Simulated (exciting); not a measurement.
# A series of single points on Tc

System: Tc (P6₃/mmc, 4 atoms in the cell).
Method: Kohn-Sham DFT of a periodic cell, PBEsol, all-electron LAPW+lo, shipped species files, no spin polarisation (exciting sodium).

The 7 runs differ only in the geometry, by an even scaling of the cell at fixed fractional positions. The structure derives from a Materials Project entry.

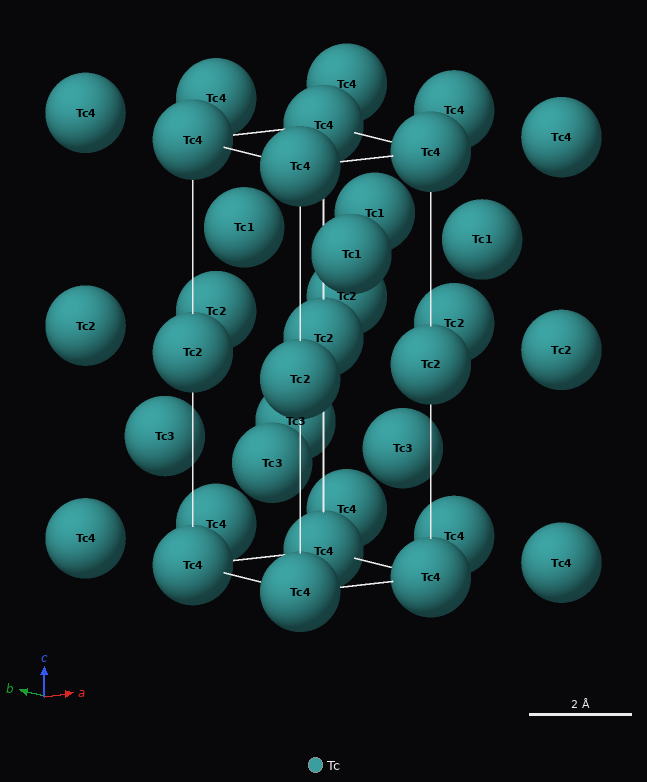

Figure 1. The structure of run 4 (spheres-only view of the cell of the calculation, repeated 2 × 2 × 1, seen at an oblique angle; atoms are numbered from 1 in the order of the input).

**Input of run 4**
```
<input>
  <title>Tc</title>
  <structure speciespath="./" tshift="false">
    <crystal scale="1">
      <basevect>5.176631257846 0.000000000000 0.000000000000</basevect>
      <basevect>-2.588315628828 4.483094175299 0.000000000000</basevect>
      <basevect>0.000000000000 0.000000000000 16.572301790992</basevect>
    </crystal>
    <species speciesfile="Tc.xml" rmt="2.3">
      <atom coord="0.666666666700 0.333333333300 0.750000000000"/>
      <atom coord="0.000000000000 0.000000000000 0.500000000000"/>
      <atom coord="0.333333333300 0.666666666700 0.250000000000"/>
      <atom coord="0.000000000000 0.000000000000 0.000000000000"/>
    </species>
  </structure>
  <groundstate do="fromscratch" ngridk="11 11 3" rgkmax="9" gmaxvr="14" lmaxapw="10" lmaxmat="10" lmaxvr="8" xctype="GGA_PBE_SOL" stype="Fermi Dirac" swidth="0.00183747" nempty="30" ValenceRelativity="iora*" epsengy="1e-05" epspot="1e-05" maxscl="60" tforce="true" outputlevel="normal"/>
</input>
```

Command:
```bash
OMP_NUM_THREADS=1 exciting_smp
```

Run 6 has the same physical settings and fractional positions; its lattice vectors (Å) are:
```
   2.775404    0.000000    0.000000
  -1.387702    2.403570    0.000000
   0.000000    0.000000    8.885088
```

**Results, with one run withheld**

| run | volume per atom (Å³) | free energy per atom, from the lowest run given (meV) |
| --- | --- | --- |
| 1 | 13.393 | 32.42 |
| 2 | 13.678 | 9.39 |
| 3 | 13.963 | 0.00 |
| 4 | 14.248 | 2.79 |
| 5 | 14.533 | 16.60 |
| 6 | 14.818 | ? |
| 7 | 15.103 | 72.56 |

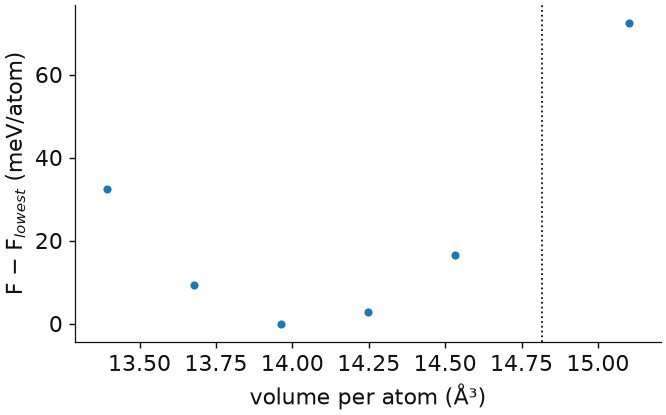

Figure 2. Free energy per atom of the runs given; the dotted line marks run 6.

Fit the runs given and predict run 6.

A cubic polynomial in V^(−2/3) (the Birch–Murnaghan form), fitted to the 6 runs given, misses them by at most 0.02 meV per atom. With x = V^(−2/3) − 0.17106 Å⁻², it reads F = 0.30798 − 1757 x + 1.0934e+06 x² + 1.2792e+06 x³ (meV per atom). At run 6 it gives 40.17 meV per atom, and the run itself gives 40.25. The fit has its minimum at 14.036 Å³ per atom, where V d²F/dV² gives 329 GPa. Cell shape and fractional positions are held, so this is the stiffness under even scaling; the relaxed bulk modulus wasn't computed.

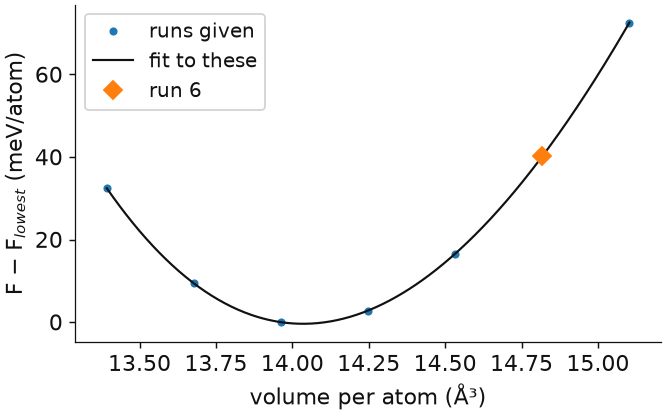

Figure 3. The fit and the withheld run.

**Some lines of the output (run 6)**
```
[...]
 Absolute change in total energy   (target) :  0.370154E-03  ( 0.100000E-04)
 Total energy                               :    -17137.80021809
 Fermi energy                               :         0.48627995
 DOS at Fermi energy (states/Ha/cell)       :        79.65027626
 Absolute change in total energy   (target) :  0.229922E-04  ( 0.100000E-04)
 Total energy                               :    -17137.80020958
 Fermi energy                               :         0.48627996
 DOS at Fermi energy (states/Ha/cell)       :        79.65037567
 Absolute change in total energy   (target) :  0.850885E-05  ( 0.100000E-04)
 Total energy                               :    -17137.80020401
 DOS at Fermi energy (states/Ha/cell)       :        79.65036309
 Absolute change in total energy   (target) :  0.557626E-05  ( 0.100000E-04)
 Total energy                               :    -17137.80020397
 DOS at Fermi energy (states/Ha/cell)       :        79.65036428
```

Wall-clock times with 4 atoms in the input: PBEsol equation of state (6 runs), 2.7 to 3.2 min each; PBEsol single point, 3.4 min. They ran on one thread of Arm Neoverse V2. This isn't a like-for-like benchmark. The hosts were shared, so the times are rough.
